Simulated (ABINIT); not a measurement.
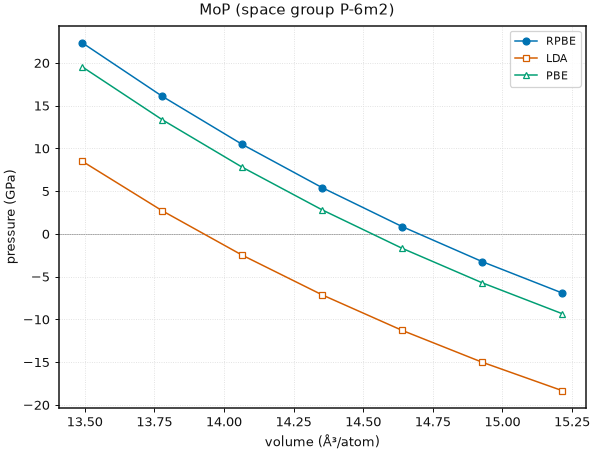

The picture above shows the pressure against volume, with one curve for each functional, for MoP (space group P-6m2).

Calculation (ABINIT 10.8.3): plane-wave DFT, no spin polarisation; energies at scaled volumes of the given cell, shape and fractions fixed, counted from the fit's minimum, third-order Birch-Murnaghan fit. All runs: no spin polarisation.

```
       setting        value
        k mesh      10×10×8
   occupations  Fermi–Dirac
smearing width      0.05 eV
   wave cutoff     544.2 eV
```

Settings that differ: RPBE: potentials JTH-PAW-PBE-v2.0; LDA: potentials JTH-PAW-LDA-v2.0; PBE: potentials JTH-PAW-PBE-v2.0.

Tabulate the plotted points.

RPBE:
```tsv
volume (Å³/atom)	pressure (GPa)
13.49	22.34
13.78	16.09
14.07	10.47
14.35	5.41
14.64	0.86
14.93	-3.23
15.21	-6.90
```

LDA:
```tsv
volume (Å³/atom)	pressure (GPa)
13.49	8.49
13.78	2.70
14.07	-2.49
14.35	-7.13
14.64	-11.28
14.93	-15.00
15.21	-18.32
```

PBE:
```tsv
volume (Å³/atom)	pressure (GPa)
13.49	19.53
13.78	13.35
14.07	7.80
14.35	2.81
14.64	-1.68
14.93	-5.71
15.21	-9.32
```

Keep in mind: pressures at fixed basis lie under the slope of the energies; the atomic fractions, and in a volume scan the shape, are frozen while scaling, which makes layered, chain and framework solids too stiff.

Wall-clock times with 2 atoms in the input: LDA equation of state, 73 s on one thread of AMD EPYC 9R45 (Zen 5); RPBE equation of state, 85 s on one thread of AMD EPYC 9R45 (Zen 5); PBE equation of state, 2.1 min on one thread of Arm Neoverse V2. Launch command: `abinit run.abi > log 2>&1`. Each time covers all that its run computed. The hosts were shared with other jobs.
